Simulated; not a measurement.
Given this structure:

```yaml
crystal:
  lattice:
    - [6.60526, 0.00000, 0.00000]
    - [0.00000, 6.60526, 0.00000]
    - [0.00000, 0.00000, 6.60526]
  atoms:
    - { symbol: In, position: [0.00000, 0.00000, 0.00000] }
    - { symbol: Sb, position: [0.25000, 0.25000, 0.25000] }
    - { symbol: In, position: [0.00000, 0.50000, 0.50000] }
    - { symbol: Sb, position: [0.25000, 0.75000, 0.75000] }
    - { symbol: In, position: [0.50000, 0.00000, 0.50000] }
    - { symbol: Sb, position: [0.75000, 0.25000, 0.75000] }
    - { symbol: In, position: [0.50000, 0.50000, 0.00000] }
    - { symbol: Sb, position: [0.75000, 0.75000, 0.25000] }
```

**Describe the structure that this file defines.**

The compound is InSb. The structure has F-43m (No. 216) symmetry and a face-centred cubic lattice. Among the common structure types it is zinc blende (sphalerite type). The cell has 8 atoms, namely 4 In, 4 Sb. Each In atom has four Sb in a tetrahedral arrangement at 2.86 Å around it. Each Sb atom is coordinated by four In in a tetrahedral arrangement at 2.86 Å. The bonds build a three-dimensional framework.

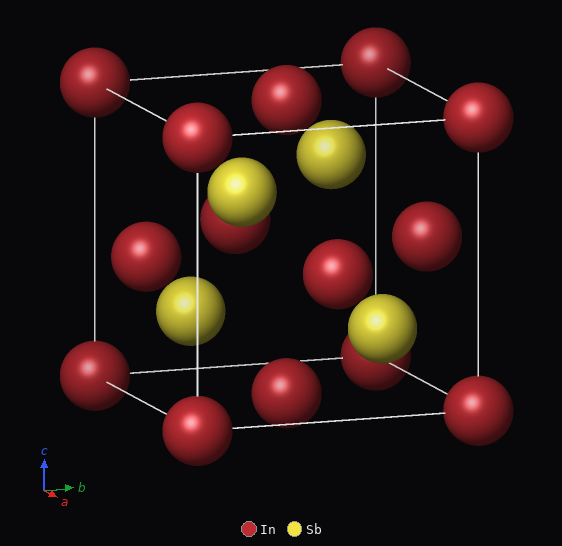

An orthographic spheres-only view of the structure, slightly off an axis. Thin lines show the conventional unit cell, with boundary atoms drawn in all their periodic places.

Provenance: a structure as deposited in the Crystallography Open Database. The cell was then strained or its atoms displaced on purpose. The program was used for an electronic-structure calculation on it.

Timing: a run of the calculation behind this (2 atoms in its input) took 6.4 s of wall time on one thread of Intel Xeon Platinum 8488C (Sapphire Rapids), with a peak memory of 0.49 GiB. Command: `dft run input.yaml --threads 1 --pin off --max-ram 2048MiB --backend cpu --events-out ev --progress --plain --runs-dir out`. The host was shared with other jobs. The program was a development build.
